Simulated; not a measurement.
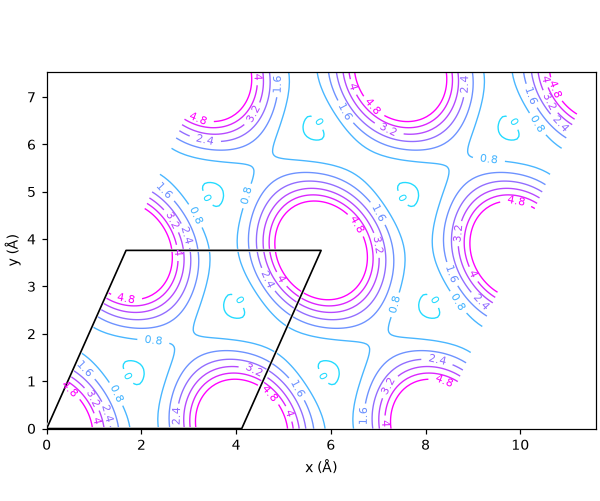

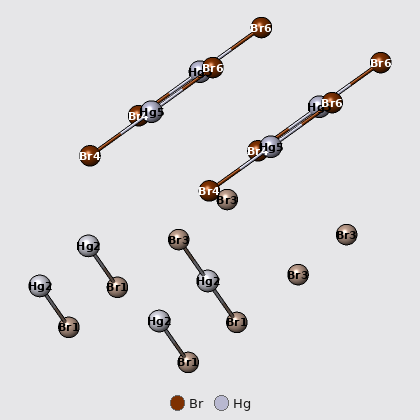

Energy landscape of a bilayer of two HgBr₂ sheets, the upper one turned by 180 degrees about the normal (6 atoms in the cell). 
- The upper layer of a bilayer is slid over the lower one; relaxed at each slide: nothing; the origin of the map has Br4 above Br3; the distance between the facing planes is held at 3.23 Å.
- Places are given modulo a cell vector. The map is drawn in real space over the plane of the slide.
- The scan uses an 8 × 8 grid; 21 points were computed and 43 follow by symmetry.
- Energies are in meV/Å², from the lowest grid point.
- At a held distance the lowest stacking need not be the one that binds best once the distance relaxes.
- Level of theory: DFT PBE+D3(BJ), scalar-relativistic, plane waves, PAW. Settings: cutoff 420 eV, k-mesh 7×7×1, gaussian smearing 0.05 eV, no spin polarisation.

In the figure: contour lines labelled in meV/Å² (none above 4.8), the outline of one cell of the 2 × 2 shown. Between grid points the surface is interpolated. The second picture is the structure at the lowest point; the lower layer is drawn fainter.

What does the map say about the system?

Answer. The lowest grid point is at (2/8, 3/8) of the cell vectors. The same energy is found at (5/8, 6/8) of the cell vectors. The highest grid point, (0/8, 0/8) of the cell vectors, lies 9.3 meV/Å² above the lowest. Facing atoms of the upper layer at the lowest point: Br above no special site; at the highest: Br above Br, the Hg behind them above Hg.

The whole map (21 points run) took 14 min on 1 thread of Arm Neoverse V1, with other jobs on the host.
